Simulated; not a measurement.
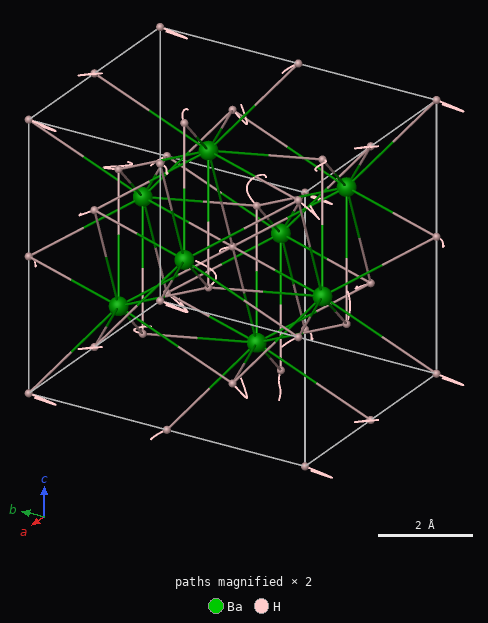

A Born-Oppenheimer molecular dynamics run of a 24-atom cell of BaH₂ (built on the database structure type), 30 fs long. Lines trace each atom's path, in the colour of its element; spheres stand at the starting positions. The excursions are magnified 2 times. Seen from a free direction in the simulation cell.

Theory: DFT, PBEsol, plane waves, PAW. Set-up: plane-wave cutoff 420 eV; k-point mesh 3 × 3 × 2; Fermi-Dirac smearing 0.02 eV; Nosé-Hoover thermostat (NVT); set temperature 200 K; time step 1 fs.

Describe the motion.

Answer. Root-mean-square distances from the starting positions over the second half, with the common drift of all atoms taken out: H 0.21 Å, Ba 0.06 Å. The run lasts only 30 fs, too short to tell vibration from diffusion. The conserved quantity stays between 0 and 0.056 meV per atom of its start. A straight-line fit has a slope that amounts to +0.018 meV per atom over 30 fs (0.1 % of the mean kinetic energy), and the ripple about it is 0.4 % of the kinetic energy's fluctuation. With a drift under 2 % and a ripple under 7 %, the integration is accurate.

The run took 4.3 min on 4 threads of Arm Neoverse N1, on a shared host, peak memory 1.1 GiB.
